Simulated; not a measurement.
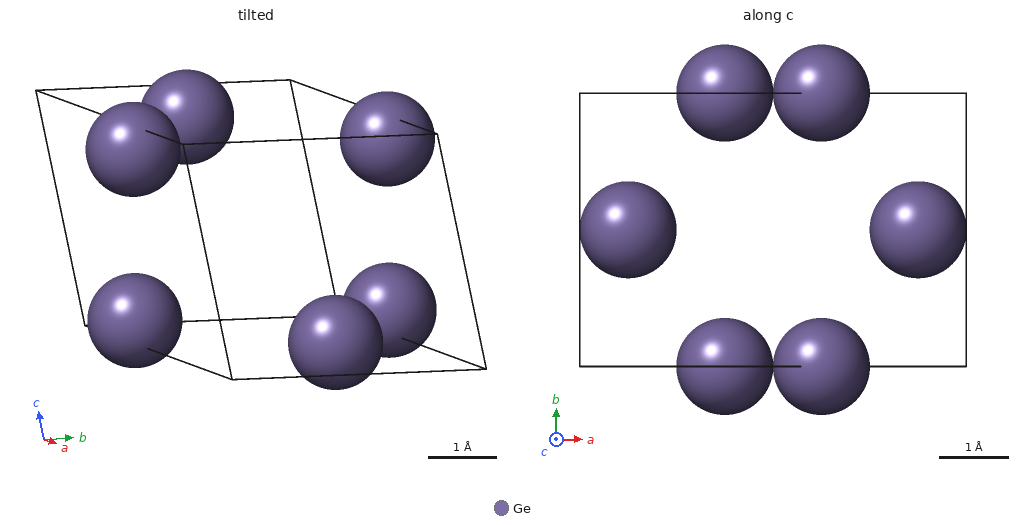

View slightly off an axis and along the c axis, drawn as a spheres-only model. The edges of the conventional unit cell are marked.

Lattice: a = 6.93 Å, b = 4.00 Å, c = 4.00 Å, α = 90.00°, β = 125.26°, γ = 90.00°.

**Determine the atoms per cell.**

4 (germanium), counting shared atoms by their share.

**What are the crystal system and the lattice centring?**

Base-centred monoclinic.

**Which space group does it belong to?**

C2/m (No. 12).

Starting structure: a measured structure from the Crystallography Open Database. The cell was then strained or its atoms displaced on purpose. The program was used for an electronic-structure calculation on it.

At this level of theory the run's own cell isn't at rest (compressed, at 4 GPa and force components up to 1.1 eV/Å), so its distances can differ from those at equilibrium, the more so the softer the solid.

The PBE single point behind this (2 atoms in its input) took 20 s on one thread of Intel Xeon Platinum 8488C (Sapphire Rapids), with a peak memory of 0.74 GiB. The host was shared, so the time is rough. The program was a development build.
